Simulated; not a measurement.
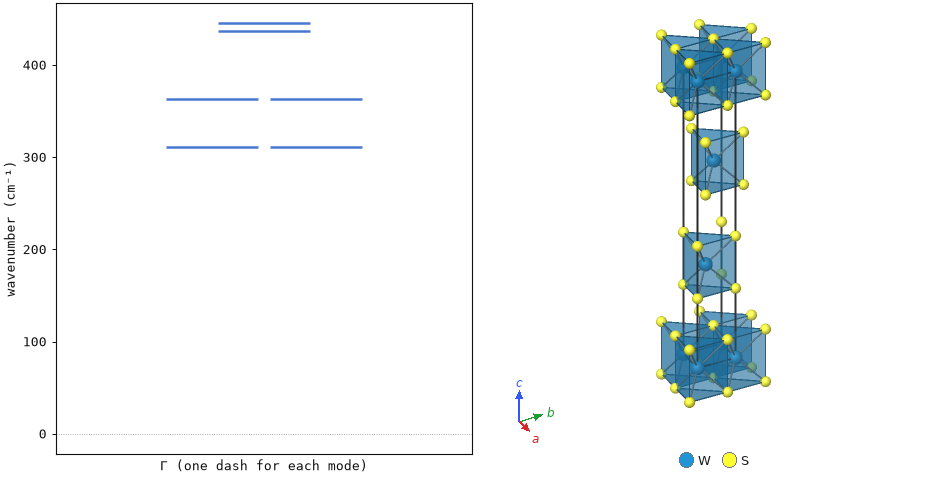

The figure shows the zone-centre optical phonon frequencies (the three acoustic modes are left out) for WS₂, space group R3m (No. 160). The conventional cell is drawn beside the plot.

Structure:
```cif
data_structure
_symmetry_space_group_name_H-M 'P 1'
_symmetry_Int_Tables_number 1
_cell_length_a 6.0013
_cell_length_b 6.0013
_cell_length_c 6.0013
_cell_angle_alpha 29.963
_cell_angle_beta 29.963
_cell_angle_gamma 29.963
_cell_volume 47.75
loop_
_atom_site_label
_atom_site_type_symbol
_atom_site_fract_x
_atom_site_fract_y
_atom_site_fract_z
_atom_site_occupancy
W1 W 0.99938 0.99938 0.99938 1
S1 S 0.75731 0.75731 0.75731 1
S2 S 0.57460 0.57460 0.57460 1
```

Computed with an electronic-structure code: harmonic phonon frequencies at the zone centre with atoms at rest in the given cell, without the long-range term of polar modes, the three translations left out, imaginary frequencies are negative; plane waves with PAW datasets, Γ-centred k mesh. Level: PBEsol, no spin polarisation.

| setting | value |
| --- | --- |
| wave cutoff | 420 eV |
| k mesh | 12×12×12 |
| occupations | fixed |
| pressure | 7 GPa |
| phonon method | linear response |

This calculation gives: highest mode 445.1 cm⁻¹ and lowest optical mode 310.7 cm⁻¹.

Now the cell is compressed by 8.1 % in volume, to 14.63 Å³/atom, with shape and atoms relaxed (pressure 18 GPa against 7). The second calculation uses smearing width 0.01 eV and occupations Gaussian. How do these quantities change?

The highest mode rises from 445.1 to 468.8 cm⁻¹ (+5.3 %) and the lowest optical mode rises from 310.7 to 328.2 cm⁻¹ (+5.6 %). The shift of the highest mode amounts to a Grüneisen parameter of 0.62.

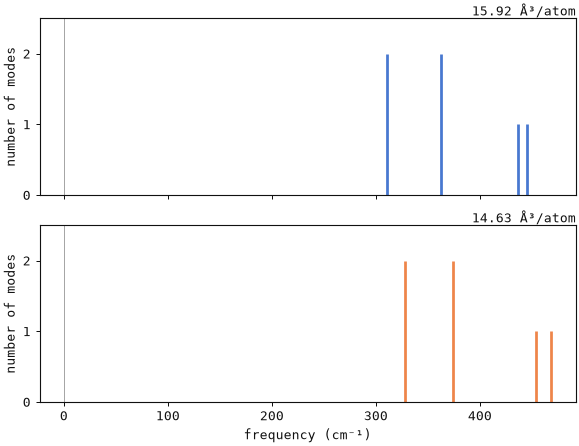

The two results together.

For both, limits of the calculation: a crossing between the sampled k points may be missed; gap may have closed between mesh points.

Timing: of two timed runs behind this (PBEsol phonon), the shorter took 3.2 min of wall time and the longer 6.8 min, on one thread of Intel Xeon 6975P-C (Granite Rapids). Launch command: `dft run input.yaml --threads 1 --pin off --max-ram 3072MiB --backend cpu --events-out ev --progress --plain --runs-dir out`. The hosts were shared, so the times are rough. The program was a development build.
